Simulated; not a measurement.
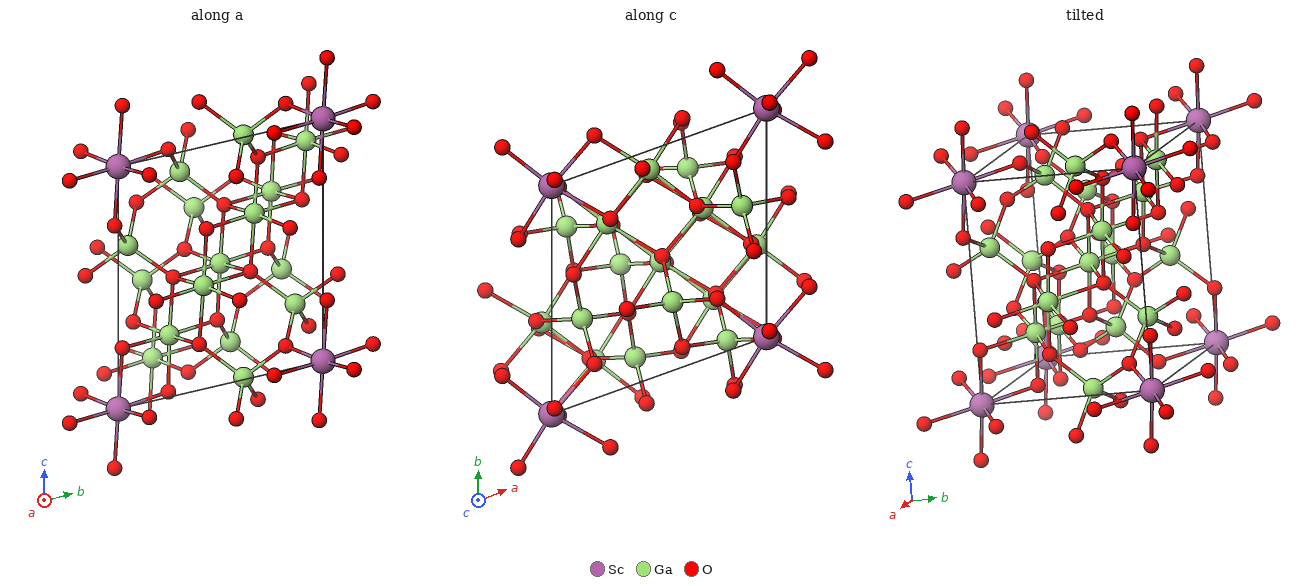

The crystal in a ball-and-stick representation, seen along the a axis, along the c axis and slightly off an axis. The lines enclose the simulation cell; boundary atoms appear with their images. Some atoms of the next cells are drawn as well.

Composition: ScGa₁₅O₂₄. The space group is P1: only translations remain. With Z = 1, the cell contains 1 Sc, 15 Ga, 24 O. Sc is linked to six O in a distorted octahedral arrangement. The bonds build a three-dimensional framework.

Its origin is a structure listed in the Materials Project, repeated into a supercell with a point defect put in. The atoms were relaxed in a fixed cell with the program, DFT PBE, scalar-relativistic, plane waves, PAW.

The PBE relaxation behind this (40 atoms in its input) needed 50 s on 8 threads of Arm Neoverse V1, with a peak memory of 2.1 GiB. The host was shared, so the time is rough. The program was a development build.
